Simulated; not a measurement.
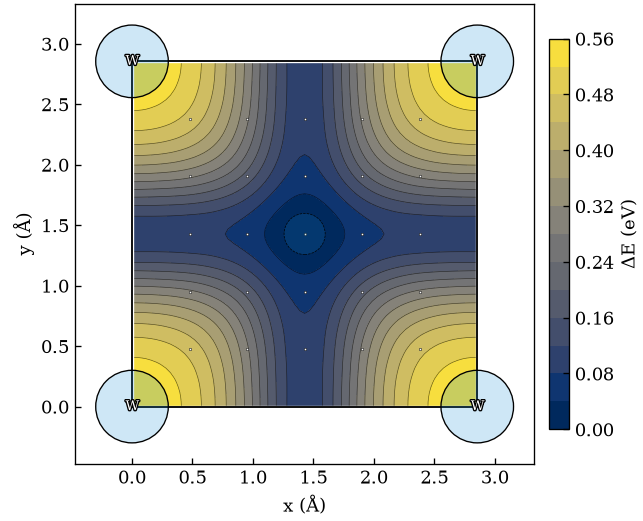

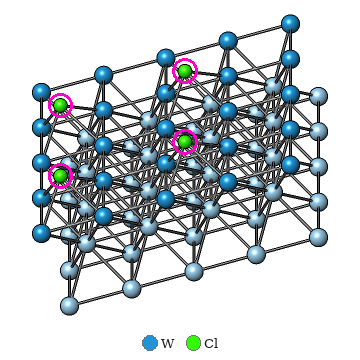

Energy landscape of Cl on a W(100) slab cut from the Fm-3m phase, its upper half relaxed before the scan (12 atoms of substrate and one adsorbate in a 2 × 2 cell). Cl is moved over the surface cell; relaxed at each place: the height of the adsorbate's atoms; substrate rigid; the origin of the map has the adsorbate above W9. Places are given modulo a cell vector. The map is drawn in real space over the plane of the surface. The scan uses a 6 × 6 grid; 10 points were computed and 26 follow by symmetry. Places are given in fractions of the 1 × 1 surface cell. All energies are given in eV relative to the lowest grid point. Theory: DFT PBE, scalar-relativistic, plane waves, PAW. Settings: cutoff 420 eV, k-mesh 5×5×1, gaussian smearing 0.1 eV, no spin polarisation.

The picture shows filled contours, dots at the grid points, labelled circles for the atoms of the top layer and small ones for the second layer, the outline of one cell of the plane. Between grid points the surface is interpolated. The second picture is the structure at the lowest point; rings mark the moved atoms.

**Describe this landscape.**

The lowest grid point is at a fourfold hollow over a second-layer W atom, (3/6, 3/6) of the cell vectors. The highest grid point, the top site over a surface W atom, (0/6, 0/6) of the cell vectors, lies 0.555 eV above the lowest. On the interpolated surface the easiest way out of the lowest well to its copy in the next cell or period passes a barrier of about 0.092 eV. At the lowest point the adsorbate has 4 W at 2.64 Å as nearest neighbours, at the highest 1 W at 2.33 Å. Its relaxed height above the top atom is 1.70 Å at the lowest and 2.33 Å at the highest point.

Grid values (eV):

```csv
"second ↓, first →",0/6,1/6,2/6,3/6,4/6,5/6
5/6,0.506,0.465,0.287,0.090,0.287,0.465
4/6,0.307,0.287,0.184,0.062,0.184,0.287
3/6,0.091,0.090,0.062,0.000,0.062,0.090
2/6,0.307,0.287,0.184,0.062,0.184,0.287
1/6,0.506,0.465,0.287,0.090,0.287,0.465
0/6,0.555,0.506,0.307,0.091,0.307,0.506
```

The input of one point:

```yaml
crystal:
  lattice:
    - [5.7094426449, 0.0, 0.0]
    - [0.0, 5.7094426449, 0.0]
    - [0.0, 0.0, 19.4446428585]
  atoms:
    - { symbol: W, position: [0.25, 0.25, 0.2057121866] }
    - { symbol: W, position: [0.25, 0.75, 0.2057121866] }
    - { symbol: W, position: [0.75, 0.25, 0.2057121866] }
    - { symbol: W, position: [0.75, 0.75, 0.2057121866] }
    - { symbol: W, position: [0.0, 0.0, 0.3071173] }
    - { symbol: W, position: [0.0, 0.5, 0.3071173] }
    - { symbol: W, position: [0.5, 0.0, 0.3071173] }
    - { symbol: W, position: [0.5, 0.5, 0.3071173] }
    - { symbol: W, position: [0.25, 0.25, 0.4085774635] }
    - { symbol: W, position: [0.25, 0.75, 0.4085774635] }
    - { symbol: W, position: [0.75, 0.25, 0.4085774635] }
    - { symbol: W, position: [0.75, 0.75, 0.4085774635] }
    - { symbol: Cl, position: [0.5, 0.5, 0.487147692] }
basis:
  ecutwfc: 420
kpoints:
  mp_grid: { grid: [5, 5, 1] }
hamiltonian:
  xc: pbe
  pseudopotentials: { kind: paw, paw: { folder: soft_1 } }
scf:
  occupations: { method: gaussian, width: 0.1 }
output:
  forces: true
  eigenvalues: true
relax:
  adjacent_minimum: "off"
  f_tol: 0.025
  max_steps: 16
  constraints:
    - { sites: [0, 1, 2, 3, 4, 5, 6, 7, 8, 9, 10, 11] }
    - { sites: [12], fix: xy }
efield:
  axis: 3
  dipole_correction: true
  ramp_width: 0.04
```

Each point was launched as `dft run input.yaml --threads 4 --pin off --max-ram 12288MiB --backend cpu --events-out ev --progress --plain --runs-dir out`. The whole map (10 points run) took 6.8 min on 4 threads of Arm Neoverse V2, on a shared host.
